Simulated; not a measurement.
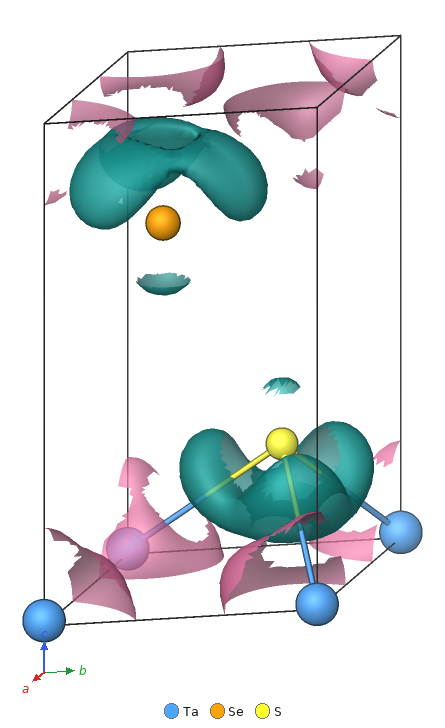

*TaSeS. Density of the crystal less the sum of free-atom densities: teal surfaces at +0.05 and pink ones at −0.05 e/Å³, in the conventional cell seen slightly off an axis (the regions close to the nuclei are left out). Cores are masked to 1.0 Å (Ta), 0.8 Å (Se) and 0.7 Å (S).*

Space group P3m1. The cell comes from a database of computed structures, not from a measurement.

These are results of DFT PBE, scalar-relativistic, plane waves, PAW, not measurements.

In a PAW calculation such maps are meaningful between the atoms, not at the nuclei.

Input

```
crystal:
  lattice:
    - [3.4333277683, 0.0, 0.0]
    - [-1.7166638842, 2.9733490669, 0.0]
    - [0.0, 0.0, 6.39995]
  atoms:
    - { symbol: Ta, position: [0.0, 0.0, 0.010597] }
    - { symbol: Se, position: [0.66666667, 0.33333333, 0.743908] }
    - { symbol: S, position: [0.33333333, 0.66666667, 0.245495] }
basis:
  ecutwfc: 420
  fft_grid_basis: typed
kpoints:
  mp_grid: { grid: [9, 9, 6] }
hamiltonian:
  xc: pbe
  pseudopotentials: { kind: paw }
scf:
  occupations: { method: gaussian, width: 0.05 }
output:
  forces: true
  stress: true
  eigenvalues: true
  bader: true
  write_density: true
  volumetric_format: npy
  elf: true
```

Launched as:

```sh
dft run input.yaml --threads 1 --pin off --max-ram 2560MiB --backend cpu --events-out ev --progress --plain --runs-dir out
```

The picture shows the conventional cell (a = 3.43 Å, b = 3.43 Å, c = 6.40 Å, α = 90.00°, β = 90.00°, γ = 120.00°).

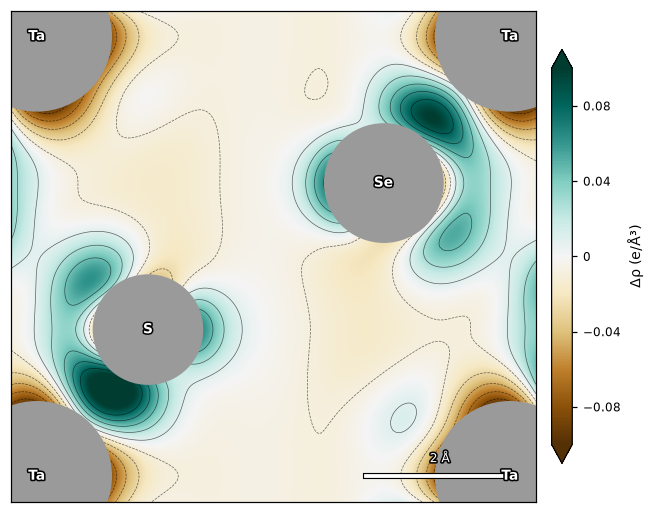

The same field as a map on the (110) plane of the conventional cell, with grey discs over the atomic cores.

**Where does charge go when the atoms form this crystal?**

S–Ta (2.49 Å): Δρ is +0.09 e/Å³ at the midpoint. Se–Ta (2.62 Å): Δρ is +0.08 e/Å³ at the midpoint, with a peak of 0.1 e/Å³ 1.1 Å from Se: bond charge of a polar bond. Ta–Ta (3.43 Å): Δρ is +0.008 e/Å³ at the midpoint (this contact isn't in the plane drawn). Over the whole cell, outside the masked cores, the largest gain, 0.12 e/Å³, lies 0.9 Å from a sulfur nucleus and 1.6 Å from a tantalum one, and the largest loss lies at the edge of the masked core of Ta. The rearranged charge, half the integral of |Δρ|, is about 0.22 e an atom. Bader charges: Ta +1.72, Se −0.76 and S −0.96 e.

**Metal or insulator at this level?**

It is a metal at this level of theory.

The run behind this (3 atoms in its input) needed 58 s of wall time on one thread of Arm Neoverse N1. The host was shared with other jobs. The program was a development build.
